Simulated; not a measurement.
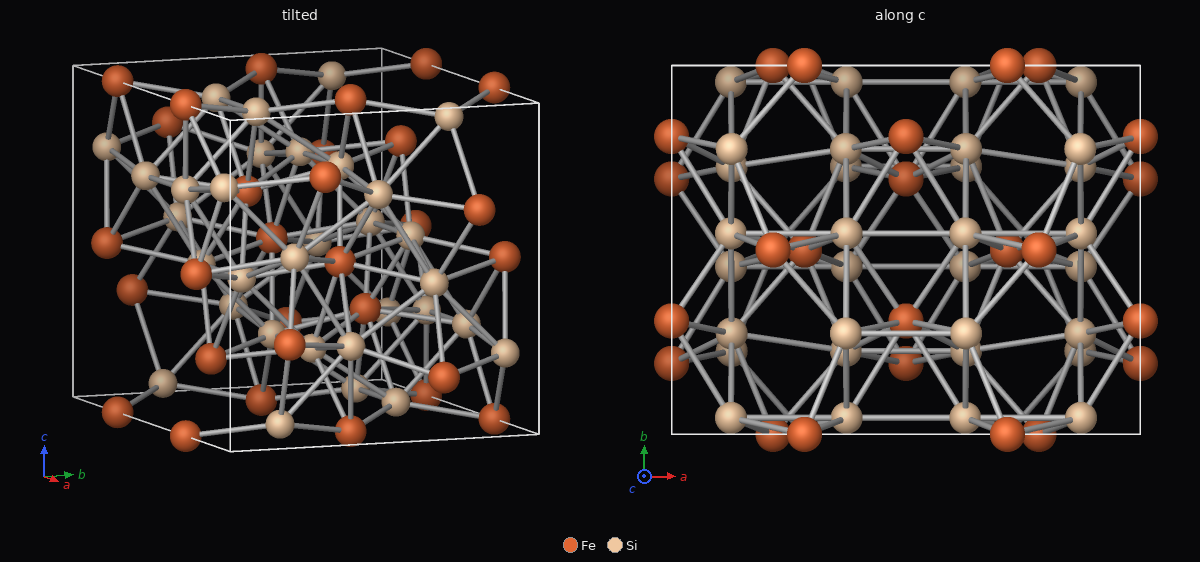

Crystal structure, ball-and-stick style, seen slightly off an axis and along the c axis. The frame is the conventional unit cell; atoms at its boundary are shown with their periodic copies.

FeSi₂, space group Cmce (No. 64), a = 9.87 Å, b = 7.77 Å, c = 7.82 Å, α = 90.00°, β = 90.00°, γ = 90.00°.

Calculation details: unnamed code, DFT PBE, scalar-relativistic, plane waves, PAW; plane waves up to 420 eV, k-points about 0.20 Å⁻¹ apart, Gaussian smearing of 0.02 eV, no spin polarisation (a spin-restricted run, not always the ground state).

Question: Classify it as metallic or gapped, with the value.

Answer: A semiconductor at this level, with a gap of 0.70 eV on the k-mesh (the true edges may lie between mesh points, so the gap can be somewhat smaller).

Its origin is a structure listed in the Materials Project. The picture shows the end point of a geometry optimisation with the program, DFT PBE, scalar-relativistic, plane waves, PAW.

The PBE cell relaxation behind this (24 atoms in its input) needed 1.9 min of wall time on 4 threads of Intel Xeon Platinum 8488C (Sapphire Rapids), with a peak memory of 1.9 GiB. The host was shared with other jobs. The program was a development build.
